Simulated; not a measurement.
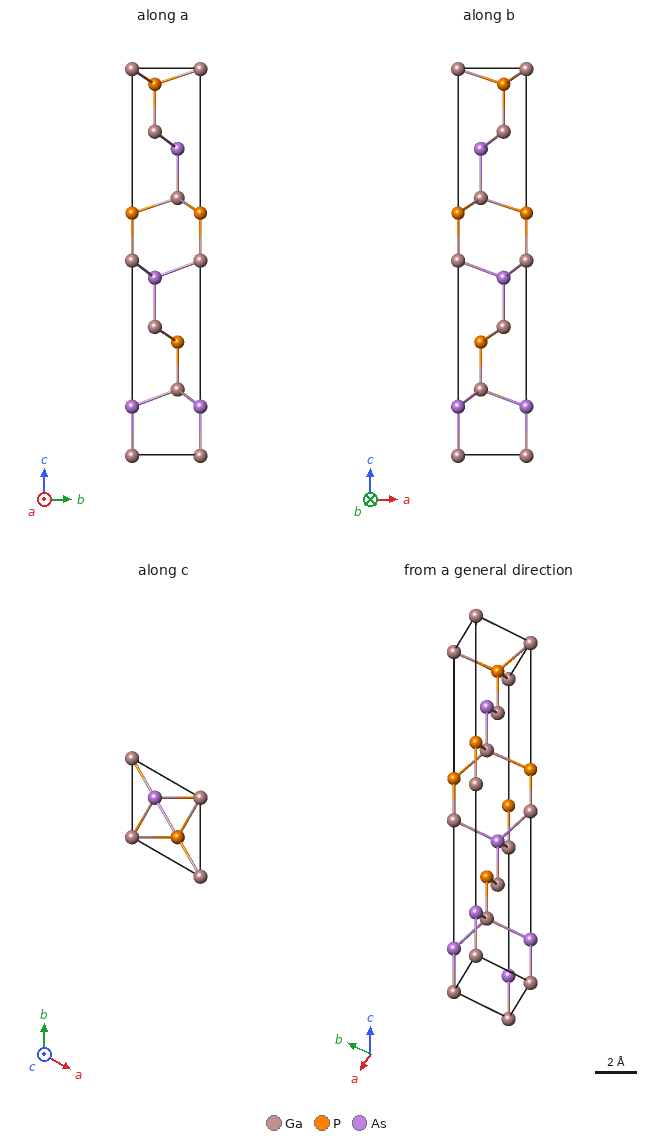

We look at a ball-and-stick model of the crystal along the a axis, along the b axis, along the c axis and from a general direction. The parallelepiped is the conventional unit cell.

Question: Find the formula by counting the atoms in the cell.

Answer: Ga2AsP. The cell holds 6 Ga, 3 As, 3 P, counting shared atoms by their share.

Question: What lattice type does the structure have?

Answer: Rhombohedral (trigonal R) lattice; the crystal system is trigonal.

Question: Determine the space group.

Answer: R3m (No. 160), with Ga on 3a, Ga on 3a, P on 3a and As on 3a.

Question: How far does the bonding extend?

Answer: The bonds build a three-dimensional framework.

The model was built from a structure listed in the Materials Project. The cell was then strained or its atoms displaced on purpose. The atoms were relaxed in a fixed cell with DFT r2SCAN, scalar-relativistic, plane waves, PAW.

The r2SCAN relaxation behind this (4 atoms in its input) took 5.1 min of wall time on 2 threads of Arm Neoverse V1, with a peak memory of 0.69 GiB. The host was shared with other jobs. The program was a development build.
